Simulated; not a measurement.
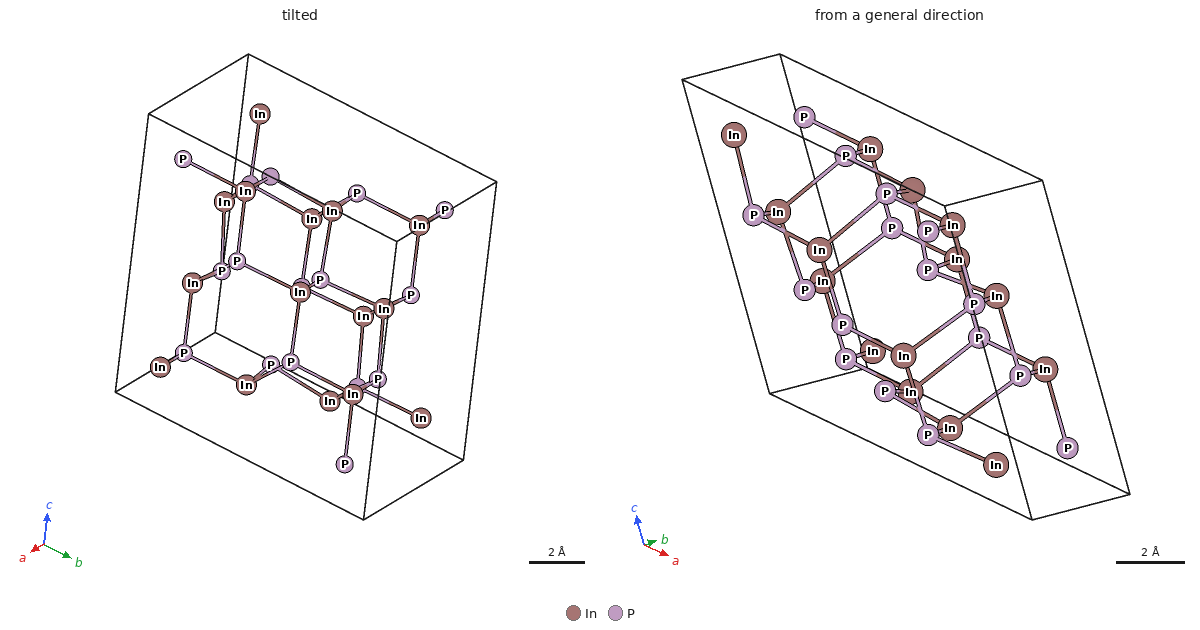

This ball-and-stick model is shown slightly off an axis and from a general direction. Thin lines show the supercell, with boundary atoms drawn in all their periodic places. The host is InP, in a cell of 32 sites, and the cell carries a charge of -2.

### Identify the point defect.

An indium vacancy. Around the empty site lie four P at about 2.4 Å.

All computed values are from DFT PBE, scalar-relativistic, plane waves, PAW. Settings: an energy cutoff of 420 eV, k-points on a 2×2×2 grid, Gaussian smearing of 0.02 eV, collinear spins.

### Does the defective cell carry a moment?

Yes, a net moment of 1.0 μB per cell in this solution.

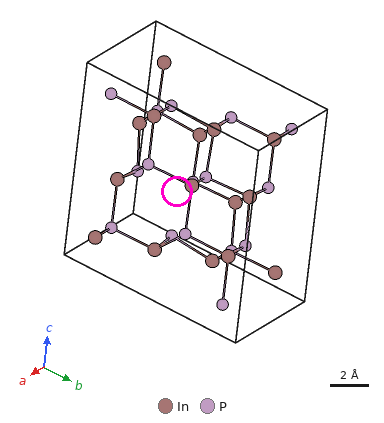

The same cell with a ring at the defect's site.

The atoms were relaxed in the host's cell with DFT PBE, scalar-relativistic, plane waves, PAW.

Cost: the PBE relaxation behind this (31 atoms in its input) took 2.4 min of wall time on 4 threads of Arm Neoverse V1, with a peak memory of 2.8 GiB. The machine was shared, and the program was a development build.
